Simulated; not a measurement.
```
Be B
1.0
     2.85280    0.00000    0.00000
    -1.42640    2.47060    0.00000
     0.00000    0.00000    3.06420
Be B
1 2
Direct
  0.00000 0.00000 0.00000
  0.33333 0.66667 0.50000
  0.66667 0.33333 0.50000
```

Space group P6/mmm; a cell that goes back to a database of computed crystals (as listed there, or changed since), not necessarily the ambient phase.

Theory: DFT PBE+D3(BJ), scalar-relativistic, plane waves, PAW.

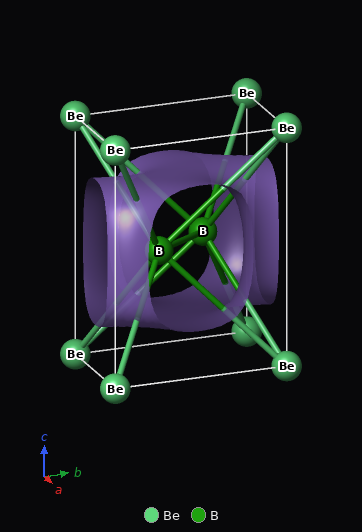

BeB2. Isosurface of the valence pseudo-density at 0.3 e/Å³ (purple), seen slightly off an axis. Sticks mark near contacts.

Core electrons are frozen (PAW), and the valence fields are smoothed inside the atomic spheres.

> What does this surface tell about the bonding?

At this value the density is joined into sheets; it holds about 70 % of the electrons treated as valence. It bridges the shortest B–B (1.65 Å) contacts, where the density stays above the isovalue. It is pinched off along the shortest Be–B (2.25 Å) contacts. On the grid the lowest density along these lines, outside the cores, is 0.99 e/Å³ (B–B, 1.65 Å) and 0.24 e/Å³ (Be–B, 2.25 Å).

> Does the calculation make it a metal, or give it a gap?

It is metallic or semimetallic at this level of theory: no gap opens.

The PBE+D3(BJ) single point behind this (3 atoms in its input) took 3.2 s of wall time on one thread of Arm Neoverse V2, with a peak memory of 0.32 GiB. The command was `dft run input.yaml --threads 1 --pin off --max-ram 2048MiB --backend cpu --events-out ev --progress --plain --runs-dir out`. The host was shared, and the program was a development build.
